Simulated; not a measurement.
**GeS: a changed input and its effect**

System: GeS (Pnma, 8 atoms in the cell).
Method of the first run: DFT, r2SCAN, dispersion d4, plane waves, PAW, no spin polarisation.

The structure derives from an entry of the Crystallography Open Database. Text and figures count atoms from 1; the logs count them from 0 in places.

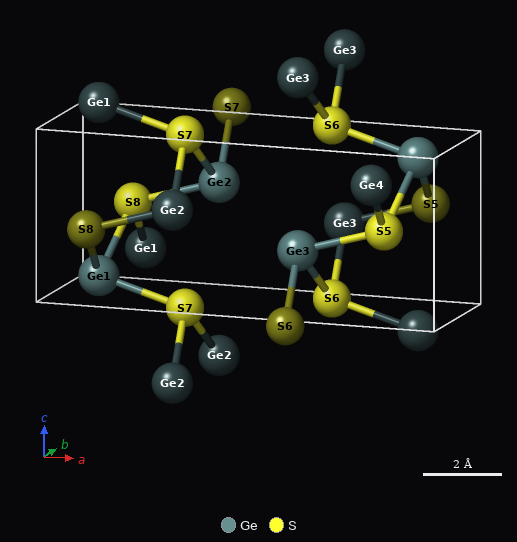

**Figure 1.** The structure (ball-and-stick view of the cell of the calculation, seen slightly off an axis; neighbours outside the cell are drawn fainter; atoms are numbered from 1 in the order of the input). Near neighbours in the crystal (not all of them lie inside the picture): Ge has 3 S at 2.42 to 2.44 Å; S has 3 Ge at 2.42 to 2.44 Å.

## The input, the first run
```yaml
crystal:
  lattice:
    - [10.835176381, 0.0, 0.0]
    - [0.0, 3.5907178531, 0.0]
    - [0.0, 0.0, 4.5439127847]
  atoms:
    - { symbol: Ge, position: [0.1283325296, 0.25, 0.1354581991] }
    - { symbol: Ge, position: [0.3716674704, 0.75, 0.6354581991] }
    - { symbol: Ge, position: [0.6283325296, 0.25, 0.3645418009] }
    - { symbol: Ge, position: [0.8716674704, 0.75, 0.8645418009] }
    - { symbol: S, position: [0.8446821295, 0.25, 0.5130952366] }
    - { symbol: S, position: [0.6553178705, 0.75, 0.0130952366] }
    - { symbol: S, position: [0.3446821295, 0.25, 0.9869047634] }
    - { symbol: S, position: [0.1553178705, 0.75, 0.4869047634] }
basis:
  ecutwfc: 500
kpoints:
  mp_grid: { grid: [4, 8, 6] }
hamiltonian:
  xc: r2scan
  dispersion: d4
scf:
  occupations: { method: gaussian, width: 0.02 }
output:
  forces: true
  eigenvalues: true
  stress: true
```

Command:
```bash
dft run input.yaml --threads 2 --pin off --max-ram 5120MiB --backend cpu --events-out ev --progress --plain --runs-dir out
```

Hardware: 2 threads of Arm Neoverse V1, 24 GiB of memory available, shared host.

## Output, shortened to warnings, some set-up lines, iterations and results (the first run)
```
Basis set: ecut = 500 eV, 4531 PW (Γ), exchange–correlation on 320×108×144 points (64 copies of the dense FFT grid, shifted against one another)
Symmetry: 8 space group operations
k-points: 60 of 192
Initial density: superposition of atomic densities (neutral atoms: chi_scale 0, normalization atom), corrected by the library's trained network
[...]
SCF iter   1: F=—  HF=-20837.961995 eV  |F-HF|=—  |Δ(HF+E_count)|=         —  Δρ=7.03e-3  dr2=9.30e-2  dr2_τ=2.43e-2  ethr=1.77e-3  ⟨swp⟩=6.4  Hψ=11232  notcnv=0
SCF iter   2: F=—  HF=-20837.991958 eV  |F-HF|=—  |Δ(HF+E_count)|=   3.00e-2  Δρ=2.92e-3  dr2=1.43e-2  dr2_τ=7.59e-4  ethr=1.16e-4  ⟨swp⟩=2.3  Hψ=6105  notcnv=0  defer=172
SCF iter   3: F=—  HF=-20837.991020 eV  |F-HF|=—  |Δ(HF+E_count)|=   9.38e-4  Δρ=1.53e-3  dr2=3.41e-3  dr2_τ=4.19e-5  ethr=1.78e-5  ⟨swp⟩=3.0  Hψ=5416  notcnv=0  defer=112
SCF iter   4: F=—  HF=-20837.991261 eV  |F-HF|=—  |Δ(HF+E_count)|=   2.41e-4  Δρ=2.81e-4  dr2=1.09e-4  dr2_τ=7.62e-6  ethr=4.26e-6  ⟨swp⟩=3.0  Hψ=5412  notcnv=0  defer=112
SCF iter   5: F=—  HF=-20837.991305 eV  |F-HF|=—  |Δ(HF+E_count)|=   4.48e-5  Δρ=9.15e-5  dr2=1.44e-5  dr2_τ=4.08e-7  ethr=1.36e-7  ⟨swp⟩=2.5  Hψ=5435  notcnv=0  defer=112
SCF iter   6: F=—  HF=-20837.991364 eV  |F-HF|=—  |Δ(HF+E_count)|=   5.91e-5  Δρ=1.82e-5  dr2=5.84e-7  dr2_τ=2.90e-8  ethr=1.80e-8  ⟨swp⟩=2.0  Hψ=3817  notcnv=0  defer=112
SCF iter   7: F=-20837.991365 eV  HF=-20837.991365 eV  |F-HF|=1.44e-8  |Δ(HF+E_count)|=   5.45e-7  Δρ=3.19e-6  dr2=1.52e-8  dr2_τ=3.50e-10  ethr=1.25e-10  ⟨swp⟩=9.2  Hψ=11883 …
SCF 1 converged in 7 iterations: F = -20837.991365 eV  dr2 = 1.52e-8
SCF converged after 7 iterations
Free energy (F): -20837.991365 eV
Harris-Foulkes:  -20837.991365 eV  (|F-HF|=1.44e-8)
Internal energy: -20837.991365 eV  (E = F + TS)
E sigma→0 (E₀):  -20837.991365 eV
Fermi energy:    7.327948 eV
--- Per-component energies (eV) ---
  E_band       = -718.392194
  E_kinetic    = 861.117243
  E_local      = -10667.595714  (includes V_loc(G=0)·N_el)
  E_nonlocal   = 1776.791689
  E_hartree    = 4605.209723
  E_xc         = -640.449477
  E_vxc        = -645.487537  (∫ρ·V_xc dr)
  E_paw        = -10555.185731  (= ΣΔE_a)
  E_vpaw       = -1286.777680  (= ΣTr[D̂ρ^β])
  E_aug_tail   = 0.000065  (compensation charges beyond the density's cutoff)
  E_vtau       = 33.141761  (kinetic-family band-sum trace: ∫τ·v_τ [+ j·A + Jᵃ·Aᵃ] dr)
  E_ewald      = -6212.052658
  E_disp       = -1.044375  (pairwise vdW)
  E_core_change = -4.782130  (= ΣΔE_core)
  E_smearing   = -0.000000  (= −TS)
  E_closure    = 0.000000  (closes the sum)
  Σ components = -20837.991365   (vs F -20837.991365, Δ=0.00e0)
--- Forces (eV/Å), atoms counted from 1 ---
  atom   1  Ge    -0.00862219     0.00000000    -0.00344622
  atom   2  Ge     0.00862219     0.00000000    -0.00344622
  atom   3  Ge    -0.00862219     0.00000000     0.00344622
  atom   4  Ge     0.00862219     0.00000000     0.00344622
  atom   5  S      0.00789207     0.00000000    -0.00508902
  atom   6  S     -0.00789207     0.00000000    -0.00508902
  atom   7  S      0.00789207     0.00000000     0.00508902
  atom   8  S     -0.00789207     0.00000000     0.00508902
  max |Σ_I F_I| component: 8.67e-19 eV/Å
--- Stress (GPa, compression-positive) ---
       -0.762928       0.000000       0.000000
        0.000000      -0.727255       0.000000
        0.000000       0.000000      -0.739139
  P = ⅓ Tr σ = -0.7431 GPa (-7.431 kbar)
```

For the second run the input was changed thus:
```diff
-    - [10.835176381, 0.0, 0.0]
-    - [0.0, 3.5907178531, 0.0]
-    - [0.0, 0.0, 4.5439127847]
+    - [10.5096001674, 0.0, 0.0]
+    - [0.0, 3.5989944087, 0.0]
+    - [0.0, 0.0, 4.3934707688]
-    - { symbol: Ge, position: [0.1283325296, 0.25, 0.1354581991] }
-    - { symbol: Ge, position: [0.3716674704, 0.75, 0.6354581991] }
-    - { symbol: Ge, position: [0.6283325296, 0.25, 0.3645418009] }
-    - { symbol: Ge, position: [0.8716674704, 0.75, 0.8645418009] }
-    - { symbol: S, position: [0.8446821295, 0.25, 0.5130952366] }
-    - { symbol: S, position: [0.6553178705, 0.75, 0.0130952366] }
-    - { symbol: S, position: [0.3446821295, 0.25, 0.9869047634] }
-    - { symbol: S, position: [0.1553178705, 0.75, 0.4869047634] }
+    - { symbol: Ge, position: [0.1235981785, 0.25, 0.1288459727] }
+    - { symbol: Ge, position: [0.3764018215, 0.75, 0.6288459727] }
+    - { symbol: Ge, position: [0.6235981785, 0.25, 0.3711540273] }
+    - { symbol: Ge, position: [0.8764018215, 0.75, 0.8711540273] }
+    - { symbol: S, position: [0.848036129, 0.25, 0.5098856789] }
+    - { symbol: S, position: [0.651963871, 0.75, 0.0098856789] }
+    - { symbol: S, position: [0.348036129, 0.25, 0.9901143211] }
+    - { symbol: S, position: [0.151963871, 0.75, 0.4901143211] }
-  dispersion: d4
+  algorithm: direct_min
```

What does this change do to the results?

The total energies belong to different models, so their difference says nothing on which is more stable or more accurate. The gap on the mesh goes from 1.35 to 1.28 eV. The pressure goes from −0.74 to 1.47 GPa. The volume per atom goes from 22.10 to 20.77 Å³. The plane waves at Γ go from 4531 to 4247. On the same kind of shared host the second run took about 4.3 times as long.

## Output, shortened to warnings, some set-up lines, iterations and results (the second run)
```
Basis set: ecut = 500 eV, 4247 PW (Γ), exchange–correlation on 320×108×144 points (64 copies of the dense FFT grid, shifted against one another)
Symmetry: 8 space group operations
k-points: 60 of 192
Initial density: superposition of atomic densities (neutral atoms: chi_scale 0, normalization atom), corrected by the library's trained network
[...]
SCF iter   1: F=—  HF=-20836.857639 eV  |F-HF|=—  |Δ(HF+E_count)|=         —  Δρ=6.91e-3  dr2=8.30e-2  dr2_τ=2.40e-2  ethr=1.77e-3  ⟨swp⟩=6.2  Hψ=11597  notcnv=0
SCF iter   2: F=—  HF=-20836.925314 eV  |F-HF|=—  |Δ(HF+E_count)|=   6.77e-2  Δρ=4.14e-3  dr2=3.22e-2  dr2_τ=7.67e-4  ethr=1.04e-4  ⟨swp⟩=4.4  Hψ=9944  notcnv=0  defer=7
SCF iter   3: F=—  HF=-20836.903848 eV  |F-HF|=—  |Δ(HF+E_count)|=   2.15e-2  Δρ=1.25e-3  dr2=5.96e-3  dr2_τ=1.25e-4  ethr=4.03e-5  ⟨swp⟩=4.2  Hψ=6849  notcnv=0  defer=98
SCF iter   4: F=—  HF=-20836.902236 eV  |F-HF|=—  |Δ(HF+E_count)|=   1.61e-3  Δρ=1.68e-4  dr2=7.48e-5  dr2_τ=1.81e-6  ethr=6.55e-8  ⟨swp⟩=4.1  Hψ=14114  notcnv=0  defer=2
SCF iter   5: F=—  HF=-20836.902210 eV  |F-HF|=—  |Δ(HF+E_count)|=   2.52e-5  Δρ=2.17e-5  dr2=9.76e-7  dr2_τ=5.07e-8  ethr=4.40e-8  ⟨swp⟩=3.0  Hψ=6254  notcnv=0
SCF iter   6: F=—  HF=-20836.902210 eV  |F-HF|=—  |Δ(HF+E_count)|=   2.30e-7  Δρ=5.67e-6  dr2=4.07e-8  dr2_τ=1.46e-9  ethr=5.73e-10  ⟨swp⟩=4.0  Hψ=8929  notcnv=0
SCF iter   7: F=-20836.902210 eV  HF=-20836.902210 eV  |F-HF|=3.65e-9  |Δ(HF+E_count)|=   3.09e-8  Δρ=1.21e-6  dr2=3.51e-9  dr2_τ=6.76e-11  ethr=2.39e-11  ⟨swp⟩=4.0  Hψ=7917  …
SCF 1 converged in 7 iterations: F = -20836.902210 eV  dr2 = 3.51e-9
  Residual-converged pass: ⟨swp⟩=2.7  Hψ=5173  notcnv=0  max |occ|·‖R‖ = 6.6e-6 eV (tolerance 6.7e-6 eV)  dr2=3.60e-9  dr2_τ=7.32e-11  dr2_onsite=1.01e-9  max |Δocc| = 0.0e0
SCF converged after 7 iterations
Stability not checked: this state was not tested for a lower state beside it, because a direct minimisation reached the state, and no test of it is asked (direct_minimisation; see scf.lower_state_search)
Free energy (F): -20836.902210 eV
Harris-Foulkes:  -20836.902210 eV  (|F-HF|=3.65e-9)
Internal energy: -20836.902210 eV  (E = F + TS)
E sigma→0 (E₀):  -20836.902210 eV
Fermi energy:    8.052772 eV
--- Per-component energies (eV) ---
  E_band       = -660.465249
  E_kinetic    = 863.860435
  E_local      = -10354.662369  (includes V_loc(G=0)·N_el)
  E_nonlocal   = 1777.069179
  E_hartree    = 4477.187428
  E_xc         = -641.902256
  E_vxc        = -647.317539  (∫ρ·V_xc dr)
  E_paw        = -10555.233002  (= ΣΔE_a)
  E_vpaw       = -1286.789611  (= ΣTr[D̂ρ^β])
  E_aug_tail   = 0.000067  (compensation charges beyond the density's cutoff)
  E_vtau       = 32.996460  (kinetic-family band-sum trace: ∫τ·v_τ [+ j·A + Jᵃ·Aᵃ] dr)
  E_ewald      = -6398.439563
  E_core_change = -4.782130  (= ΣΔE_core)
  E_smearing   = -0.000000  (= −TS)
  E_closure    = -0.000000  (closes the sum)
  Σ components = -20836.902210   (vs F -20836.902210, Δ=0.00e0)
--- Forces (eV/Å), atoms counted from 1 ---
  atom   1  Ge     0.00333868     0.00000000    -0.00307564
  atom   2  Ge    -0.00333868     0.00000000    -0.00307564
  atom   3  Ge     0.00333868     0.00000000     0.00307564
  atom   4  Ge    -0.00333868     0.00000000     0.00307564
  atom   5  S     -0.00550148     0.00000000    -0.00364313
  atom   6  S      0.00550148     0.00000000    -0.00364313
  atom   7  S     -0.00550148     0.00000000     0.00364313
  atom   8  S      0.00550148     0.00000000     0.00364313
  max |Σ_I F_I| component: 2.60e-18 eV/Å
--- Stress (GPa, compression-positive) ---
        1.420430       0.000000       0.000000
        0.000000       1.490528       0.000000
        0.000000       0.000000       1.504070
  P = ⅓ Tr σ = 1.4717 GPa (14.717 kbar)
```

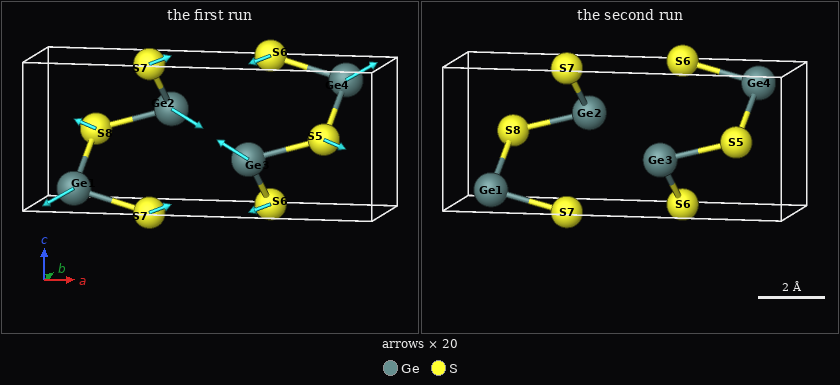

**Figure 2.** The two input geometries at one scale (ball-and-stick view of the cell of the calculation, seen slightly off an axis). The teal arrows on the first give the shifts of the atoms relative to the cell, with their mean removed, magnified 20 times. The largest moves relative to the cell, 0.058 Å, are those of Ge1, Ge2, Ge3 and Ge4. By element the largest moves are Ge 0.058 Å, S 0.038 Å. (The mean shift of all atoms is removed.) The volume changes by −6.0 %, with a 10.835 → 10.510 Å (−3.0 %), b 3.591 → 3.599 Å (+0.2 %), c 4.544 → 4.393 Å (−3.3 %).

## The two runs side by side

| quantity | the first run | the second run |
| --- | --- | --- |
| outcome | converged | converged |
| free energy per atom (eV) | −2604.7489 | −2604.6128 |
| gap on the mesh (eV) | 1.35 | 1.28 |
| pressure (GPa) | −0.74 | 1.47 |
| volume per atom (Å³) | 22.10 | 20.77 |
| largest force (eV/Å) | 0.009 | 0.007 |
| SCF iterations | 7 | – |
| irreducible k-points | 60 | 60 |
| plane waves at Γ | 4531 | 4247 |
| wall time (shared host) | 32 s | 2.3 min |
